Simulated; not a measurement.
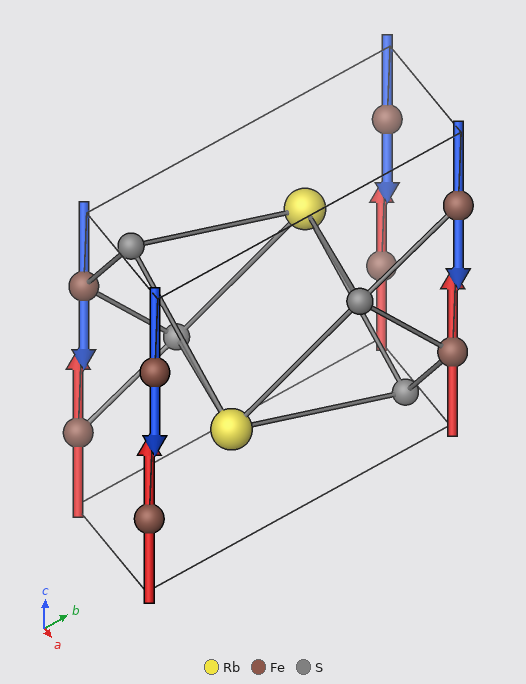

Ball-and-stick model, viewed slightly off an axis. The edges of the simulation cell are marked. Arrows are the site magnetic moments above 0.25 μB (those induced on non-metal atoms are left out); longer means larger, and red and blue are up and down (without spin-orbit coupling the axis itself is arbitrary).

This is the lowest state found for RbFeS2. Electronic-structure method: unnamed code, DFT, PAW plane waves, r2SCAN+U. Parameters: plane waves up to 500 eV, a 3×3×4 mesh of k-points, tetrahedron occupations, U_eff = 1.31 eV on Fe d, collinear spins.

Name the magnetic order and give the moments.

Answer. Antiferromagnetic (within this cell). Site moments: 1 Fe +3.4 μB and 1 Fe −3.4 μB. The net spin moment of the whole cell is 0.0 μB.

Provenance: an entry, possibly a prediction, of the Crystallography Open Database, scaled to 104.0 % of the listed volume; not relaxed. It went into a calculation with the program.

Timing: the run behind this (8 atoms in its input) took 6.3 min of wall time on one thread (processor not recorded). The program was a development build.
